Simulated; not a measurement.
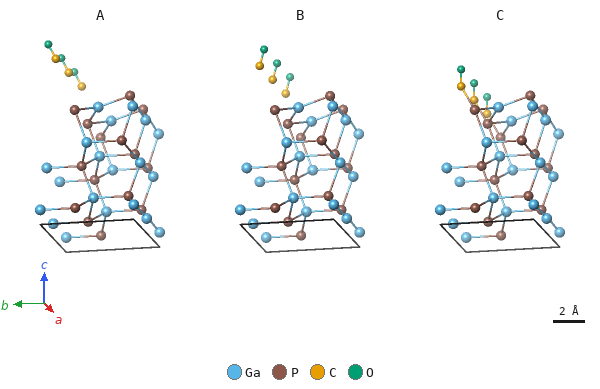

3 geometries from one constrained relaxation of a slab of composition Ga₆P₆CO (cut from the P6_3mc phase), in shuffled order. A ball-and-stick model of the 2 × 1 repeat of the cell, outlined in the plane, without the vacuum, seen from a free direction.

Case: CO put at a hollow Ga-P site. The slab is the (1 0 0) face of GaP with CO on it. 6 atoms are held fixed.

All numbers below come from DFT PBEsol, scalar-relativistic, plane waves, PAW. (plane-wave cutoff 420 eV; k-point mesh 7 × 4 × 1; occupations gaussian; smearing width 0.05 eV; no spin polarisation; dipole correction; atoms relaxed in a fixed cell; force threshold 0.03 eV/Å; at most 70 steps)

Q: Put them in the order of the run, from the start to the converged end.

A: C, B, A. They are steps 0, 8, 24, at +2.340 eV per cell of the calculation, +58.6 meV per cell of the calculation relative to the last. Over 22 accepted moves (24 points after the start) the energy falls by 2.340 eV per cell of the calculation. Largest force component left free by the constraints: 1.9 eV/Å at the start, 0.018 eV/Å at the end. The line search rejected the trial steps at points 11, 16 of the run, counted from 0. The largest move is that of the O atom, 1.95 Å at 26° to the normal (+c side). Largest moves by element: O 1.95 Å, C 1.92 Å, Ga 0.02 Å, P 0.01 Å. The lattice vectors keep their values. Near-neighbour distances that change, for instance: C–P 1.894 → 3.771 Å, C–Ga 2.207 → 3.693 Å, C–O 1.150 → 1.134 Å, Ga–P 2.398 → 2.391 Å. Near contacts open, among them: C–Ga (2.21 → 3.69 Å), C–P (1.89 → 3.77 Å). Cost: 20 min on 2 threads of Intel(R) Xeon(R) Processor @ 2.70GHz (shared host), peak memory 1.3 GiB.

Limits of the set-up: the periodic images lie only 3.8 Å apart, so the values are limited by the cell's size.
